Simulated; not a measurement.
Consider WS₂ (slab).

Input

```
crystal:
  lattice:
    - [3.1476068041, 0.0, 0.0]
    - [-3.1476068041, 12.8698781338, 0.0]
    - [0.0, 0.0, 21.517971642]
  atoms:
    - { symbol: S, position: [0.1414535886, 0.1414535886, 0.3485458632] }
    - { symbol: S, position: [0.1414535886, 0.6414535886, 0.3485458632] }
    - { symbol: S, position: [0.9004252601, 0.4004252601, 0.3691076061] }
    - { symbol: S, position: [0.9004252601, 0.9004252601, 0.3691076061] }
    - { symbol: W, position: [0.5308948231, 0.0308948231, 0.4006316593] }
    - { symbol: W, position: [0.5308948231, 0.5308948231, 0.4006316593] }
    - { symbol: S, position: [0.6713612246, 0.1713612246, 0.473957102] }
    - { symbol: S, position: [0.6713612246, 0.6713612246, 0.473957102] }
    - { symbol: S, position: [0.430332896, 0.430332896, 0.4945188449] }
    - { symbol: S, position: [0.430332896, 0.930332896, 0.4945188449] }
    - { symbol: W, position: [0.0608024591, 0.0608024591, 0.526042898] }
    - { symbol: W, position: [0.0608024591, 0.5608024591, 0.526042898] }
    - { symbol: S, position: [0.2012688606, 0.2012688606, 0.5993683407] }
    - { symbol: S, position: [0.2012688606, 0.7012688606, 0.5993683407] }
    - { symbol: S, position: [0.960240532, 0.460240532, 0.6199300836] }
    - { symbol: S, position: [0.960240532, 0.960240532, 0.6199300836] }
    - { symbol: W, position: [0.5907100951, 0.0907100951, 0.6514541368] }
    - { symbol: W, position: [0.5907100951, 0.5907100951, 0.6514541368] }
basis:
  ecutwfc: 420
kpoints:
  mp_grid: { grid: [9, 2, 1] }
hamiltonian:
  xc: pbesol
scf:
  occupations: { method: gaussian, width: 0.05 }
output:
  forces: true
  eigenvalues: true
  write_density: true
  write_potential: true
  elf: true
  volumetric_format: npy
relax:
  adjacent_minimum: "off"
  f_tol: 0.02
  max_steps: 90
  constraints: [{ sites: [0, 1, 2, 3, 4, 5] }]
efield:
  axis: 3
  dipole_correction: true
  ramp_width: 0.04
```

Launched as:

```sh
dft run input.yaml --threads 4 --pin off --max-ram 10240MiB --backend cpu --events-out ev --progress --plain --runs-dir out
```

The fields are those of the run's last geometry, not of the input's.

Relaxed with some atoms or directions held in place (force components of up to 0.7 eV/Å remain).

All numbers below come from DFT PBEsol, scalar-relativistic, plane waves, PAW.

Question: What can the converged valence pseudo-density and electron localisation function tell about the bonding?

Answer: W–S (2.41 Å): ρ at the midpoint is about 0.63 e/Å³; the ELF peaks at about 0.85 in the valence shell of S, 0.8 Å from its nucleus, and is about 0.50 at the midpoint.
W–S (2.50 Å): ρ is about 0.49 e/Å³ halfway; the ELF peaks at about 0.80 in the valence shell of S, 0.8 Å from its nucleus, and is about 0.35 at the midpoint.

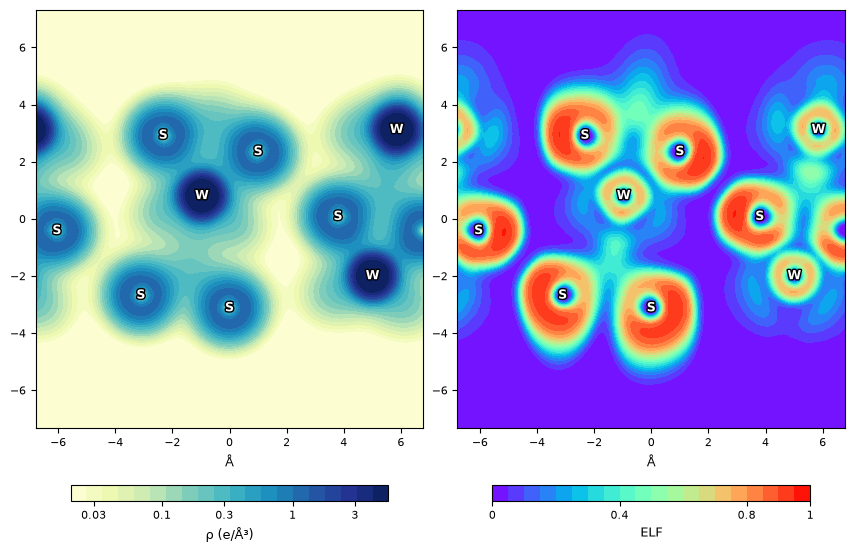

Computed valence pseudo-density and electron localisation function on the (11̄0) plane of the calculation cell, a cut from vacuum to vacuum, in this order. 

Time and hardware: the PBEsol relaxation behind this (18 atoms in its input) needed 3.2 min (wall time) on 4 threads of Intel Xeon 6975P-C (Granite Rapids), with a peak memory of 2.2 GiB. The host was shared, and the program was a development build.
